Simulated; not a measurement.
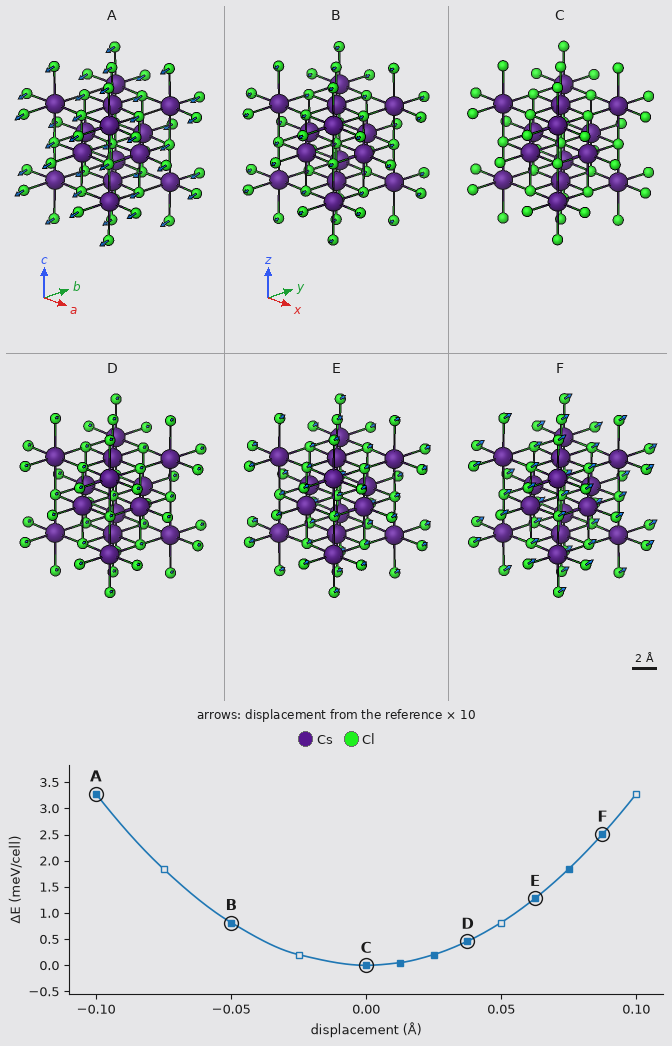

Crystalline CsCl (Fm-3m): the whole Cl sublattice is shifted rigidly, along Cartesian [1 1 1], all else fixed. The lettered frames are marked on the plot. Hollow markers are points alike by symmetry, not computed again. Style: ball-and-stick. Shown: the conventional cell (4 times the calculation's cell), from a free direction. Blue arrows: displacements from the reference. Lengths and directions refer to the drawn axes.

Method: DFT LDA, scalar-relativistic, plane waves, PAW. Settings: plane-wave cutoff 420 eV; k-point mesh 6 × 6 × 6; occupations gaussian; smearing width 0.05 eV; no spin polarisation. Energies (free energies at the smearing named) are counted from the cell as listed in its source, which wasn't relaxed.

Question: What does the scan show?

Answer: Of the computed points the lowest is at the displacement 0.00 Å, 0.00 meV/cell. The end points stand at 3.28 meV/cell (−0.10 Å) and 3.28 meV/cell (0.10 Å). A fit over the points gives a curvature at zero of about 0.65 eV/Å² per cell. The well is symmetric. At the highest point the shortest interatomic distance is 3.45 Å, against 3.51 Å in the reference. The distortion takes the space group from Fm-3m to R3m.

Run times: 9 of the runs behind this (LDA single point; inputs of 2 atoms) took 2.2 to 2.7 s of wall time each (median 2.6 s), on one thread of Arm Neoverse N1 (where recorded). Some hosts were shared, so the times are rough. The program was a development build.
